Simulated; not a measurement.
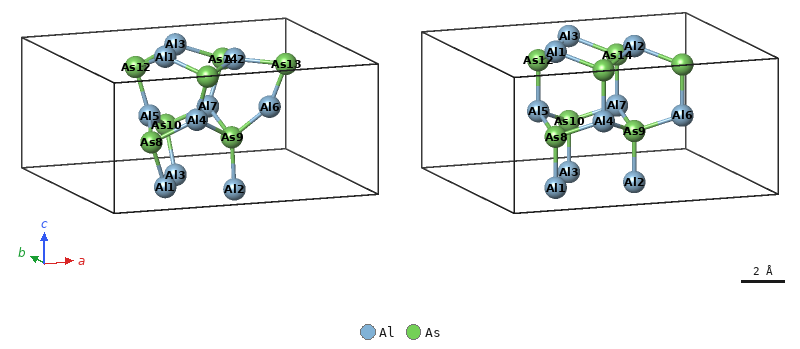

Two geometries of a wire of composition AlAs, drawn at one scale. One is the start of a relaxation, the other its converged end. A ball-and-stick model of the cell of the calculation, with the vacuum cut short, seen slightly off an axis.

Computed with DFT PBEsol, scalar-relativistic, plane waves, PAW. Set-up: plane-wave cutoff 420 eV; k-point mesh 1 × 1 × 5; occupations gaussian; smearing width 0.05 eV; collinear spin; cell relaxed at fixed a, b, alpha, beta, gamma; force threshold 0.02 eV/Å; at most 45 steps.

Which geometry has the lower energy?

The left one is the relaxed one. Case: wire along [0 0 1], 14 atoms a period. Over 8 accepted moves (10 points after the start) the energy falls by 4.729 eV per cell of the calculation. Largest force component: 1.3 eV/Å at the start, 0.0087 eV/Å at the end. The line search rejected the trial step at point 8 of the run, counted from 0. At 1 point the geometry stayed and the basis and grid were re-selected for the new cell (energy shift of 1.6 meV per cell of the calculation at most each time). An Al atom moves most relative to the centre of the atoms: 0.82 Å. By element the largest moves are Al 0.82 Å, As 0.38 Å. Along the periodic axis the drawn cell goes c 6.580 → 6.312 Å (−4.1 %). Near-neighbour distances that change, for instance: Al–As 2.464 → 2.239 Å, Al–As 2.464 → 2.376 Å, Al–As 2.454 → 2.520 Å, Al–As 2.454 → 2.407 Å. Among the angles between lasting bonds that change: As–Al–As 109.7° → 150.8°, Al–As–Al 109.7° → 73.2°, Al–As–Al 109.3° → 79.4°. The program noted that the starting moments weren't kept.

Timing: the PBEsol cell relaxation behind this (14 atoms in its input) took 3.2 min on 4 threads of Intel Xeon 6975P-C (Granite Rapids), with a peak memory of 2.7 GiB. Command: `dft run input.yaml --threads 4 --pin off --max-ram 11264MiB --backend cpu --events-out ev --progress --plain --runs-dir out`. The host was shared, and the program was a development build.
